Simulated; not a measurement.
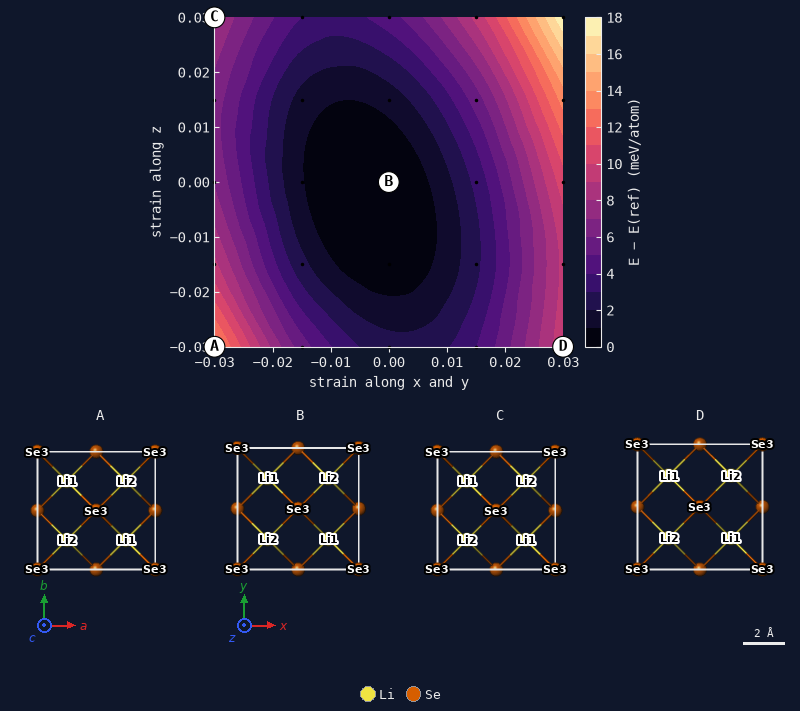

Energy scan for a crystal of Li2Se (Fm-3m), in which the cell is strained equally along x and y and separately along z, with the atoms kept at their fractional coordinates. x, y and z are the Cartesian axes of the input. The map is interpolated between the computed points (dots). The lettered frames are marked on it. The picture is a ball-and-stick view of the conventional cell (4 times the calculation's cell), seen along the c axis. Lengths and directions refer to the drawn axes.

These are results of an electronic-structure code, DFT r2SCAN, scalar-relativistic, plane waves, PAW, not measurements. Set-up: plane-wave cutoff 500 eV; k-point mesh 8 × 8 × 8; occupations gaussian; smearing width 0.05 eV; no spin polarisation. Energies (free energies at the smearing named) are counted from the cell as listed in its source, which wasn't relaxed.

Question: Describe the energy landscape.

Answer: In pairs of (strain along x and y; strain along z): the lowest computed point lies at (0.000, 0.000) (0.0 meV/atom), the highest at (0.030, 0.030) (17.8 meV/atom). The valley is tilted: raising the in-plane strain is made harder by raising the strain along z. Over the ranges scanned the energy rises more along the first axis, the in-plane strain. The pressure runs from −2.9 GPa at (0.030, 0.030) to 3.4 GPa at (−0.030, −0.030). The frames lie at A (−0.030, −0.030): 13.6 meV/atom, B (0.000, 0.000): 0.0 meV/atom, C (−0.030, 0.030): 8.0 meV/atom, D (0.030, −0.030): 9.7 meV/atom.

Run times: 25 of the runs behind this (r2SCAN single point; inputs of 3 atoms) needed 3.8 to 11 s of wall time each (median 7.8 s), on one thread of Arm Neoverse N1 or virtual AMD Turin (Zen 5). Launch command of the longest: `dft run input.yaml --threads 1 --pin off --max-ram 2560MiB --backend cpu --events-out ev --progress --plain --runs-dir out`. The hosts were shared, and the program was a development build.
